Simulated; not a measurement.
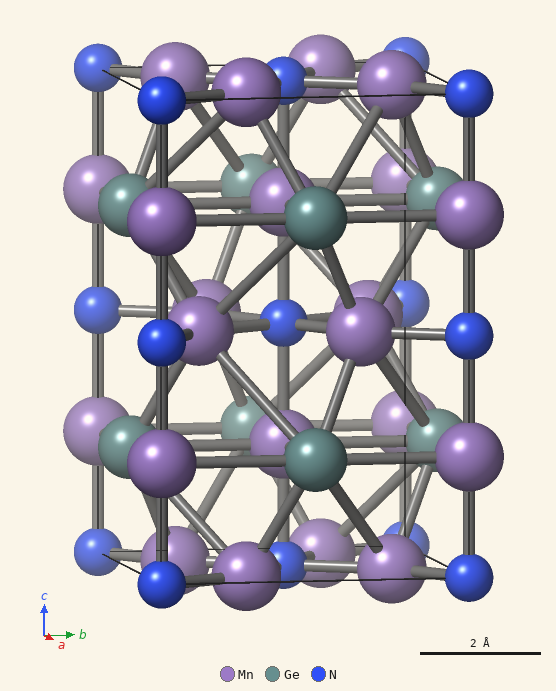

Drawn in the ball-and-stick manner and seen slightly off an axis. The frame is the conventional unit cell; atoms at its boundary are shown with their periodic copies. Cell: a = 5.242 Å, b = 5.242 Å, c = 8.127 Å, α = 90.00°, β = 90.00°, γ = 90.00°.

Explain the picture.

It has the composition Mn3GeN. Its lattice is body-centred tetragonal, its space group I4/mcm (No. 140). The cell holds 20 atoms (12 Mn, 4 Ge, 4 N), Z = 4.

Its origin is a structure listed in the Materials Project. Earlier steps of the study may have refined or changed the cell and positions. It was run through an electronic-structure code as a DFT input.

The PBE single point behind this (10 atoms in its input) needed 62 s of wall time on 2 threads of Arm Neoverse V1, with a peak memory of 0.82 GiB. The host was shared with other jobs. The program was a development build.
